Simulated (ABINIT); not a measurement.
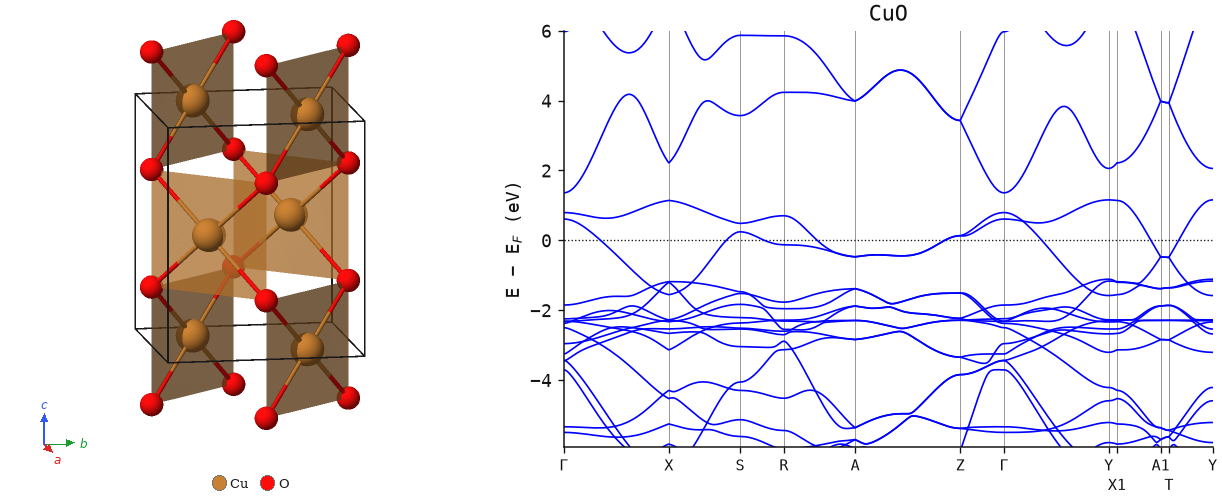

Band structure, beside the structure. Energies are counted from the Fermi level. The path runs straight from each named point to the next.

Calculation on CuO, space group Cccm (No. 66), 4 atoms in the primitive cell; a = 2.93 Å, b = 2.93 Å, c = 5.16 Å, α = 90.00°, β = 90.00°, γ = 94.49°.

Computed with ABINIT 10.8.3 (patched build): PBEsol, JTH PAW PBE v2.0, no spin polarisation, no spin-orbit coupling, 9×9×5 k mesh, 707 eV cutoff, Fermi-Dirac smearing of 0.05 eV.

Metal, semiconductor or insulator?

Answer. A metal: 2 bands cross the Fermi level along this path.

On which lines of the path do bands cross the Fermi level?

Answer. Bands cross the Fermi level on Γ–X, X–S, S–R, R–A, A–Z, Γ–Y, X1–A1 and T–Y, and not on Z–Γ, Y–X1 and A1–T.

Which levels at X lie nearest to the Fermi level?

Answer. At X the nearest levels lie 1.19 eV below and 1.14 eV above the Fermi level.

The PAW data sets were made with another functional. The run has no spin polarisation, though such a crystal can be magnetic. Semilocal functionals often make such compounds metallic where correlation or magnetic order opens a gap, which also shifts bond lengths. The cell is at −6 GPa in this functional. The usual form of CuO is monoclinic. In reduced coordinates of the cell that was run, X is (0.464, 0.464, 0), S is (0, 0.5, 0), R is (0, 0.5, 0.5), A is (0.464, 0.464, 0.5), Z is (0, 0, 0.5), Y is (−0.5, 0.5, 0), X1 is (−0.464, 0.536, 0), A1 is (−0.464, 0.536, 0.5) and T is (−0.5, 0.5, 0.5).

Cost: the PBEsol band structure behind this (4 atoms in its input) took 12 min (wall time) on one thread of Arm Neoverse V2. Command: `abinit run.abi > log 2>&1`. The host was shared with other jobs, which can slow a run.
